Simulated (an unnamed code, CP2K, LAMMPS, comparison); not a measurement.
System: BN (cubic zinc blende), space group F-43m (No. 216).

Structure:
```
CELL_PARAMETERS angstrom
0.00000 1.80750 1.80750
1.80750 0.00000 1.80750
1.80750 1.80750 0.00000
ATOMIC_POSITIONS crystal
B 0.00000 0.00000 0.00000
N 0.25000 0.25000 0.25000
```

Computed with the unnamed code: density functional and related methods for the ideal system with static nuclei, beside a published experiment.

measurement temperature 300 K.

The measurement: equation-of-state measurement, Vinet fit; micron-sized cBN crystals, earlier experiment.

Settings: LDA elastic tensor: 420 eV, k mesh 12×12×12, own relaxed cell; PBE elastic tensor: 420 eV, k mesh 12×12×12, own relaxed cell; PBE equation of state: 420 eV, k mesh 12×12×12; PBEsol elastic tensor: 420 eV, k mesh 12×12×12, own relaxed cell; r2SCAN equation of state: 500 eV, k mesh 12×12×12; r2SCAN elastic tensor: 500 eV, k mesh 12×12×12, own relaxed cell; HSE06 equation of state: 420 eV, k mesh 6×6×6.

Where a cell is printed it is the start; the values come from the cell relaxed at the level named.

Predict the bulk modulus by several levels of theory beside the measured value. The cases: LDA elastic tensor; PBE elastic tensor; PBE equation of state; PBEsol elastic tensor; r2SCAN equation of state; r2SCAN elastic tensor; HSE06 equation of state.

The measured value is 395 ± 2 GPa. About equally near: r2SCAN equation of state; r2SCAN elastic tensor. From nearest to farthest: r2SCAN equation of state 391.8 (−0.8 %); r2SCAN elastic tensor 391.8 (−0.8 %); LDA elastic tensor 401.7 (+1.7 %); PBEsol elastic tensor 385.3 (−2.5 %); HSE06 equation of state 407.6 (+3.2 %); PBE elastic tensor 371.1 (−6.0 %); PBE equation of state 371.0 (−6.1 %) (values in GPa). The measurement lies within the span of the levels.

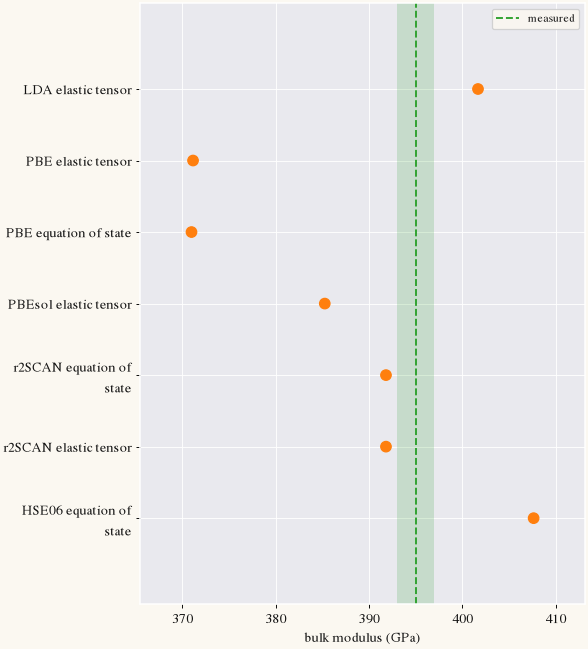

The band shows the stated uncertainty of the measurement.

Caveats: measured value quoted from an earlier experiment; about the measurement: literature value for micron-sized crystals, from another study; about the measurement and the calculation: same quantity of the same phase; isothermal at 300 K beside the static value; runs made as convergence tests (coarser mesh, lower cutoff, thinner slab) are left out here.

Notes kept with the whole set of runs made for this paper; some concern runs or levels that aren't shown here:
- Warning in the output of PBE, cutoff lowered to 240 eV elastic on 10×10×10: Warning: basis.ecutwfc = 240 eV is below the records' recommended 420 eV, and the density's cutoff is lower with it unless basis.ecutrho_ratio is high enough to keep the records' density cutoff: compare with a run at a higher cutoff
- Levels with a program named in square brackets are cheap methods (force fields, semi-empirical and tight-binding models, small bases), run as shipped; force fields were fitted by their makers to measured properties of such substances, so their agreement is no prediction.
- Some levels began from another cell of the same structure; their results are brought to the same axes.
- The PBE, cutoff lowered to 240 eV energy-volume fit is poor and is not used.
- The levels marked 'coarse k mesh' or 'cutoff lowered' are unconverged on purpose, to show what the saving costs.
- The runs used are flagged as follows: the cutoff lies below the one recommended for the datasets (PBE, cutoff lowered to 240 eV elastic on 10×10×10).

Timing (inputs of 2 atoms, wall time): PBE cell relaxation in the unnamed code (3 runs), 0.49 to 2.5 s each on one thread; PBEsol cell relaxation in the unnamed code, 2.4 s on one thread; PBE+D3(BJ) cell relaxation in the unnamed code, 4.9 s on one thread; r2SCAN cell relaxation in the unnamed code, 18 s on one thread; LDA elastic-constant run in the unnamed code, 30 s on one thread; r2SCAN elastic-constant run in the unnamed code, 69 s on one thread. Each time covers all that its run computed. The hosts were shared, and the unnamed code was a development build.
